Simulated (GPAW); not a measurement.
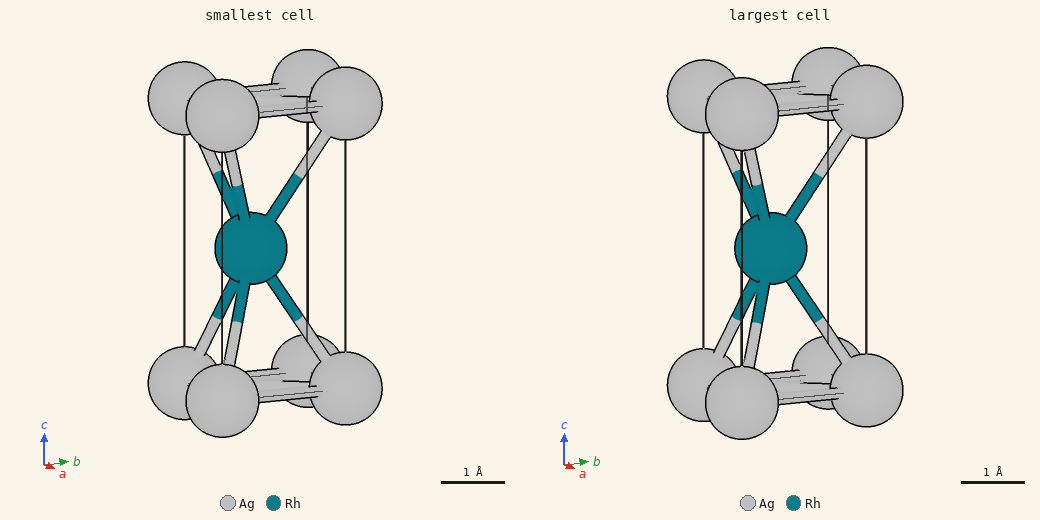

AgRh, space group P-6m2 (No. 187), relaxed (cell and atoms, zero pressure) with five choices of dispersion term on top of PBEsol; the smallest and the largest of the relaxed conventional cells are drawn to one scale (sticks follow a distance rule). The start was a structure listed in the Materials Project. It needn't be the stable form of this composition.

Alike in all runs: GPAW 26.7.0; functional PBEsol; potentials PAW data sets generated in the run's folder for this functional; cutoff 600 eV; k mesh 8 × 8 × 4 on the run's cell of 2 atoms; occupations fermi-dirac, width 0.05 eV; no spin polarisation; no spin-orbit coupling. All runs are metallic.

| level | volume (Å³/atom) | a (Å) | c (Å) |
| --- | --- | --- | --- |
| none | 15.11 | 2.734 | 4.667 |
| D3 | ? | ? | ? |
| D3(BJ)-ATM | 14.73 | 2.713 | 4.621 |
| D3(BJ) | 14.61 | 2.706 | 4.605 |
| D4 | 14.79 | 2.717 | 4.627 |

> What does D3 give?

Volume 14.66 Å³/atom; a 2.707 Å; c 4.619 Å. That is between D3(BJ) and D3(BJ)-ATM in volume.

> Order the levels by the relaxed volume, smallest first.

D3(BJ) (14.61 Å³/atom), D3 (14.66 Å³/atom), D3(BJ)-ATM (14.73 Å³/atom), D4 (14.79 Å³/atom), none (15.11 Å³/atom). Rows within a few tenths of a per cent can't be told apart.

Caveat: later steps reuse the first step's grids; pairwise dispersion terms can overbind metals strongly.

Cost: 5 timed runs behind this (inputs of 2 atoms) took 69 to 89 s of wall time each (median 72 s), on one thread of Intel Xeon Platinum 8488C (Sapphire Rapids). Of these: PBEsol+D3 cell relaxation, 69 s; PBEsol+D3(BJ) cell relaxation, 69 s; PBEsol cell relaxation, 77 s; PBEsol+D4 cell relaxation, 89 s. This isn't a like-for-like benchmark. The hosts were shared with other jobs, which can slow a run.
